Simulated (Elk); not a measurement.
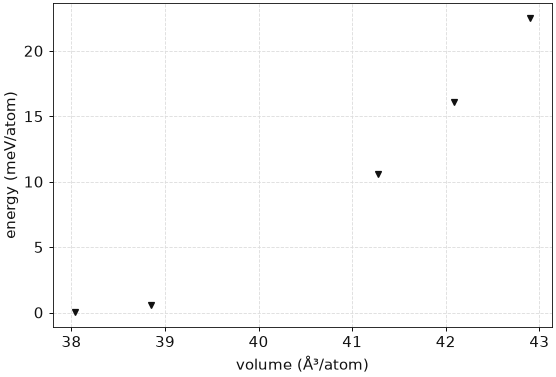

The picture above shows the energy against volume for CsBr, space group Pm-3m (No. 221).

Cell as given: a = 4.326 Å, b = 4.326 Å, c = 4.326 Å, α = 90.00°, β = 90.00°, γ = 90.00°; 2 atoms.

Method: all-electron LAPW DFT, no spin polarisation; energies at scaled volumes of the given cell, shape and fractions fixed, counted from the fit's minimum, third-order Birch-Murnaghan fit (Elk 11.2.3 (patched build)). Level: PBEsol.

k mesh 6×6×6; occupations Fermi–Dirac; smearing width 0.05 eV; potentials APW+lo converged; program settings rgkmax 10.

The points at volume 39.66 Å³/atom and 40.47 Å³/atom are left out of the plot. What values does the calculation give there?

| volume (Å³/atom) | energy (meV/atom) |
| --- | --- |
| 39.66 | 2.62 |
| 40.47 | 6.02 |

Keep in mind: the fit and the printed pressures don't fully agree, or the minimum lies near the end of the range.

The PBEsol equation of state behind this (2 atoms in its input) took 7.2 min of wall time on 2 threads of Arm Neoverse V1. Launch command: `OMP_NUM_THREADS=2 elk`. The host was shared with other jobs.
